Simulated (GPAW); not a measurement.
# Ti (P6_3/mmc) in GPAW: single point with PBE

Aim: the single point of Ti with PBE.

All numbers are computed with GPAW 26.7.0; they aren't measurements. Logs are shortened: lines on timing, memory, paths and dates and some standing lists are left out, and cuts for length are marked. The log counts tension as positive stress, the text compression.

## Step 1: The crystal as given

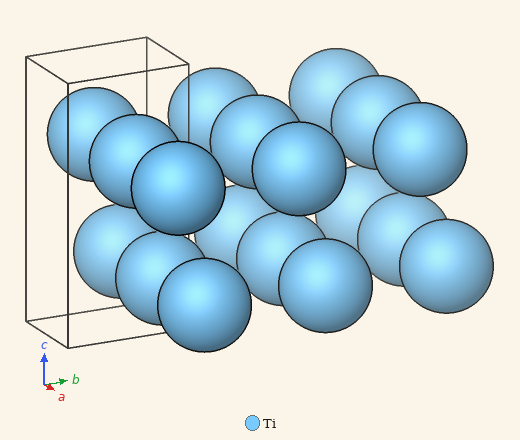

The structure, seen slightly off an axis (titanium blue).

## Step 2: Single point, PBE

Input file run.py:

```python
from ase.dft.bandgap import bandgap
from ase.io import read, write
from ase.units import GPa
from gpaw import GPAW, PW

atoms = read('POSCAR')

calc = GPAW(mode=PW(400),
            xc='PBE',
            kpts={'size': (8, 8, 5), 'gamma': True},
            occupations={'name': 'fermi-dirac', 'width': 0.05},
            nbands=24,
            maxiter=120,
            txt='gpaw.txt')
atoms.calc = calc
energy = atoms.get_potential_energy()
forces = atoms.get_forces()
stress = atoms.get_stress()
calc.write('gs.gpw')
write('result.traj', atoms)
print(f'Energy: {energy:.6f} eV')
print('Forces (eV/A):')
print(forces.round(4))
print('Stress (GPa):', (stress / GPa).round(3))
print('Fermi level:', round(calc.get_fermi_level(), 4), 'eV')
print(f'Gap: {bandgap(calc)[0]:.4f} eV, direct: {bandgap(calc, direct=True)[0]:.4f} eV')
```

Input file POSCAR:

```
Ti
1.0
    2.9500000000      0.0000000000      0.0000000000
   -1.4750000000      2.5547749412      0.0000000000
    0.0000000000      0.0000000000      4.6800000000
Ti
2
Direct
    0.6666666667      0.3333333333      0.7500000000
    0.3333333333      0.6666666667      0.2500000000
```

Potentials or basis: GPAW PAW data sets (gpaw-data 1.2.1), pw.

Command:

```
$ OMP_NUM_THREADS=1 python run.py
```

gpaw.txt:

```text
__  _  _
 | _ |_)|_||  |
 |__||  | ||/\| - 26.7.0

Input parameters:
  mode=PW(ecut=400.0),
  kpts=MonkhorstPack(size=(8, 8, 5), gamma=True),
  maxiter=120,
  nbands=24,
  occupations=Occupations(name='fermi-dirac', width=0.05),
  xc=XC(name='PBE')

Diagonalizing LCAO Hamiltonian
Converting LCAO to pw mode

          Ti

        Ti

Atoms  # Å, Bohr magnetons
|   | symbol |         x |        y |        z |    initial magnetic moments |
|---|--------|-----------|----------|----------|-----------------------------|
| 0 |     Ti |  1.475000 | 0.851592 | 3.510000 | ( 0.0000,  0.0000,  0.0000) |
| 1 |     Ti | -0.000000 | 1.703183 | 1.170000 | ( 0.0000,  0.0000,  0.0000) |

Unit cell  # Å
| periodic |         x |        y |        z |  lengths |     angles |
|----------|-----------|----------|----------|----------|------------|
|      yes |  2.950000 | 0.000000 | 0.000000 | 2.950000 |  90.000000 |
|      yes | -1.475000 | 2.554775 | 0.000000 | 2.950000 |  90.000000 |
|      yes |  0.000000 | 0.000000 | 4.680000 | 4.680000 | 120.000000 |

Number of symmetries: 12
Symmetry operations  # r_c * U_cc + t_c -> r_c
|    | kind |            matrix            |
|----|------|------------------------------|
|  0 |  σ   |  1, 1, 0,  0,-1, 0,  0, 0, 1 |
|  1 |  S6  |  1, 1, 0, -1, 0, 0,  0, 0,-1 |
|  2 |  E   |  1, 0, 0,  0, 1, 0,  0, 0, 1 |
|  3 |  C2  |  1, 0, 0, -1,-1, 0,  0, 0,-1 |
|  4 |  C2  |  0, 1, 0,  1, 0, 0,  0, 0,-1 |
|  5 |  C3  |  0, 1, 0, -1,-1, 0,  0, 0, 1 |
|  6 |  S6  |  0,-1, 0,  1, 1, 0,  0, 0,-1 |
|  7 |  σ   |  0,-1, 0, -1, 0, 0,  0, 0, 1 |
|  8 |  σ   | -1, 0, 0,  1, 1, 0,  0, 0, 1 |
|  9 |  i   | -1, 0, 0,  0,-1, 0,  0, 0,-1 |
| 10 |  C3  | -1,-1, 0,  1, 0, 0,  0, 0, 1 |
| 11 |  C2  | -1,-1, 0,  0, 1, 0,  0, 0,-1 |

BZ-sampling:
  Number of BZ points: 320
  Number of IBZ points: 40

  Monkhorst-Pack size: [8, 8, 5]
  Monkhorst-Pack shift: [0.0625, 0.0625, 0.0]

K-points  # in reciprocal-cell coordinates
|     |                                coordinates |     weight |
|-----|--------------------------------------------|------------|
|   0 | (  0.00000000,   0.00000000,   0.00000000) | 0.00312500 |
|   1 | (  0.00000000,   0.00000000,   0.20000000) | 0.00625000 |
|   2 | (  0.00000000,   0.00000000,   0.40000000) | 0.00625000 |
|   3 | (  0.12500000,   0.00000000,  -0.40000000) | 0.01875000 |
|   4 | (  0.12500000,   0.00000000,  -0.20000000) | 0.01875000 |
|   5 | (  0.12500000,   0.00000000,   0.00000000) | 0.01875000 |
|   6 | (  0.12500000,   0.00000000,   0.20000000) | 0.01875000 |
|   7 | (  0.12500000,   0.00000000,   0.40000000) | 0.01875000 |
|   8 | (  0.25000000,  -0.12500000,   0.00000000) | 0.01875000 |
|   9 | (  0.25000000,  -0.12500000,   0.20000000) | 0.03750000 |
| ... |                                            |            |
|  39 | (  0.50000000,   0.50000000,   0.40000000) | 0.01875000 |

Plane wave coefficients: 659
Cutoff: 400.0 eV

Spin-components: 1 (collinear spins)
Bands:           24
Projectors:      12
Spin-degeneracy: 2
Datatype:        complex128

Parallelization:
  kpt:    1
  domain: 1
  band:   1

Density:
  Valence electrons: 24.0
  Components: 1
  Grid points: [14 14 24]
  Charge: 0.0  # |e|

Potential:
  Grid points: [14 14 24]

species:
  Ti:
    name:    Titanium
    Z:       22.0
    valence: 12
    core:    10
    charge:  0.0  # [|e|]
    compensation charges:
      type: gauss
      rc: 0.38  # [Å]
      lmax: 2
    cutoffs:
      filter: 2.23  # [Å]
      core: 1.02  # [Å]
    projectors
    | kind |    occ | energy [eV] | rcut [Å] |
    |------|--------|-------------|----------|
    |   3s |  2.000 |     -62.623 |    1.270 |
    |   4s |  2.000 |      -4.466 |    1.270 |
    |   3p |  6.000 |     -38.862 |    1.058 |
    |   4p |  0.000 |      -1.466 |    1.058 |
    |   3d |  2.000 |      -4.258 |    1.058 |
    |    d |        |      22.953 |    1.058 |

    Using partial waves for Ti as LCAO basis

Reference energy: -46448.028563  # eV

eigensolver:
  PPCG
  Converge bands: occupied
  niter=2

density mixing:
  MSR1-Mixer
  Pratt-step length: 0.05
  Maximum mixing coefficient: 0.75
  Old densities: 10
  SVD Regularization: 0.005
  Good broyden scale: 1.0
  Trust region scale: 1.0
  Backstep threshold: 4.0
  History deletion threshold: 6.0
  Fourier metric: weight=20.0, sigma=0.015

occupation numbers:
  Fermi-Dirac:
    width: 0.0500  # eV

poisson solver:
  ecut: 3200.0  # eV

xc functional:
  name: PBE with 2 nearest neighbor stencil

convergence criteria:
- Maximum [total energy] change in last 3 cyles: 0.0005 eV / valence electron
- Maximum integral of absolute [dens]ity change: 0.0001 electrons / valence electron
- Maximum integral of absolute [eigenst]ate change: 4e-08 eV^2 / valence electron
maximum number of iterations: 120

SCF iterations
|iter     | |      energy | eigst |  dens |
|---------|-|-------------|-------|-------|
|iter:   1| |  -13.737268 | -0.29 |       |
|iter:   2| |  -13.619144 | -2.72 | -1.21 |
|iter:   3| |  -13.223636 | -1.40 | -1.26 |
|iter:   4| |  -13.227031 | -3.48 | -1.94 |
|iter:   5| |  -13.228772c| -3.88 | -2.26 |
|iter:   6| |  -13.228818c| -5.70 | -3.32 |
|iter:   7| |  -13.228830c| -6.41 | -3.78 |
|iter:   8| |  -13.228830c| -8.12c| -4.67c|

Converged in 8 steps
Energy contributions relative to reference atoms: (reference = -46448.028563)

Energy contributions:
  Kinetic:           9.186196
  Coulomb:          -9.513006
  Zero:              0.181894
  External:          0.000000
  Xc:              -13.076471
  Entropy:          -0.014884
  Spinorbit:         0.000000
  ----------------------------
  Free energy:     -13.236271
  Extrapolated:    -13.228830

dipole moment: (0.000000, 0.000000, 0.000000)  # |e|*Ang

Fermi level: 8.381
Eigenvalues  # (at kpt = [0.000, 0.000, 0.000])
| band index |      eig [eV] | occ [0-2] |
|------------|---------------|-----------|
|          0 |       -48.488 |     2.000 |
|        ... |               |           |
|          2 |       -25.082 |     2.000 |
|          3 |       -24.462 |     2.000 |
|          4 |       -24.462 |     2.000 |
|          5 |       -24.412 |     2.000 |
|          6 |       -24.367 |     2.000 |
|          7 |       -24.367 |     2.000 |
[... 8 lines left out ...]
|         16 |         9.985 |     0.000 |
|         17 |         9.985 |     0.000 |
|        ... |               |           |
|         23 |        27.352 |     0.000 |

No gap
No difference between direct/indirect transitions

Forces  # eV/Ang
|        x |       y |        z |
|----------|---------|----------|
| -0.00000 | 0.00000 |  0.00000 |  # Ti   0
|  0.00000 | 0.00000 | -0.00000 |  # Ti   1

Stress tensor  # eV/Ang^3
|        x |        y |        z |
|----------|----------|----------|
| 0.019340 | 0.000000 | 0.000000 |
| 0.000000 | 0.019340 | 0.000000 |
| 0.000000 | 0.000000 | 0.022638 |

# Writing to gs.gpw (mode='')
```

It took 12 s on 1 thread of Arm Neoverse V1, shared host; peak memory 0.14 GiB.

The run converged, but some of its settings lie outside the range that counts as converged, so its numbers aren't taken as properties of the crystal.

What came out:

- Free energy: -13.2363 eV
- Pressure: -3.3 GPa
- Band gap on the k mesh: none (metal or under the smearing width)

Caveat: the cutoff is short for stress and forces, so pressures can be off by a GPa or more.
